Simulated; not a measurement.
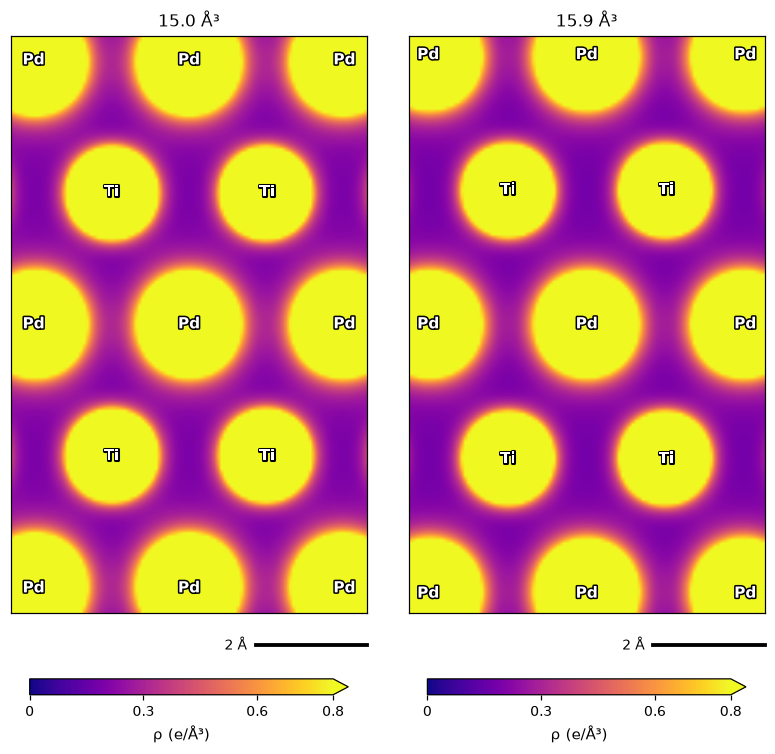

TiPd. The valence charge density (pseudo) of cells scaled evenly to different volumes (given per atom above each panel), on the (011̄) plane of each (indices in the axes of the cell below), at one length scale and on one colour scale.

A structure from a database of computed crystals, not necessarily the ambient phase.

Theory: Kohn-Sham DFT of a periodic cell, HSE06, built-in PAW.

The density is the valence pseudo-density of a PAW calculation; it isn't the true density close to the nuclei.

The largest cell:

```xyz
2
Lattice="2.8517 0.0000 0.0000 0.0000 2.8517 0.0000 0.0000 0.0000 3.9166" Properties=species:S:1:pos:R:3 pbc="T T T"
Pd    1.4259    1.4259    1.9583
Ti    0.0000    0.0000    0.0000
```

| volume (Å³/atom) | Ti–Pd contact in the plane (Å) | ρ at its midpoint (e/Å³) | pressure (GPa) | 
| --- | --- | --- | --- |
| 15.01 | 2.756 | 0.281 | 2.5 | 
| 15.62 | 2.793 | ? | ? | 
| 15.93 | 2.811 | 0.259 | −6.9 | 

> What values belong in the row with question marks?

Over the known rows ln ρ falls by 1.48 per Å of Ti–Pd distance (the line through the two), which gives 0.266 e/Å³ at 2.793 Å; the calculation gives 0.266 e/Å³. For the pressure, a straight line in volume between the neighbouring rows gives −3.7 GPa; the calculation gives −4.1, lower because pressure rises ever faster on compression.

Run times: 3 timed runs behind this (HSE06 single point; inputs of 2 atoms) took 10 to 11 s of wall time each, on one NVIDIA H100 GPU, with 2 threads of AMD EPYC 7R13 (Zen 3). The hosts were shared with other jobs. The program was a development build.
